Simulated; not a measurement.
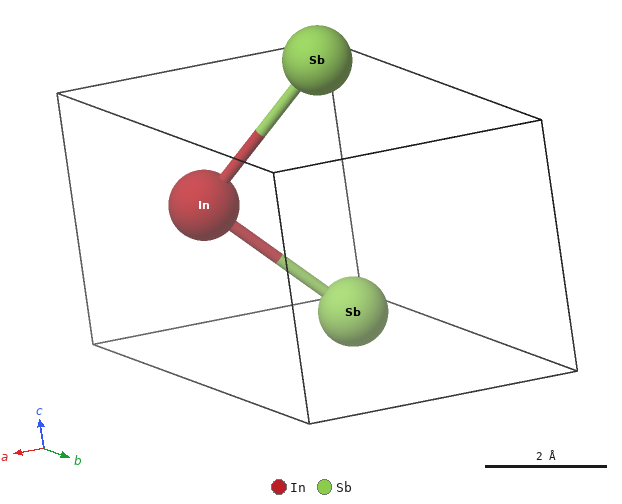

The crystal in a ball-and-stick representation, seen from a general direction. One simulation cell is framed, with atoms on its boundary repeated.

Here is the input:
```yaml
crystal:
  lattice:
    - [-2.926539, 3.079436, 1.580396]
    - [2.926539, -3.079436, 1.580396]
    - [2.926539, 3.079436, -1.580396]
  atoms:
    - { symbol: In, position: [0.597661, 0.097661, 0.5] }
    - { symbol: Sb, position: [0.151513, 0.151513, 0.0] }
basis:
  ecutwfc: 420
kpoints:
  mp_grid: { grid: [16, 16, 16] }
hamiltonian:
  xc: pbe
scf:
  occupations: { method: gaussian, width: 0.1 }
output:
  forces: true
  stress: true
  eigenvalues: true
  populations: true
```
Run as:
```sh
dft run input.yaml --threads 1 --pin off --max-ram 2560MiB --backend cpu --events-out ev --progress --plain --runs-dir out
```

All computed values are from the program, DFT PBE, scalar-relativistic, plane waves, PAW. Settings: plane waves up to 420 eV, Brillouin-zone sampling on a 16×16×16 mesh, Gaussian smearing of 0.1 eV, no spin polarisation.

> Is the electronic structure metallic or gapped?

A metal: bands cross the Fermi level.

> What is the pressure at this volume?

The computed pressure is -0.2 GPa (stretched: it would shrink). The stress isn't hydrostatic: its largest component is 1.3 GPa in size.

It derives from a structure listed in the Materials Project. Earlier steps of the study may have refined or changed the cell and positions. A calculation with the program used it as input.

Timing: the PBE single point behind this (2 atoms in its input) took 73 s of wall time on one thread of Intel Xeon Platinum 8488C (Sapphire Rapids). The host was shared, so the time is rough. The program was a development build.
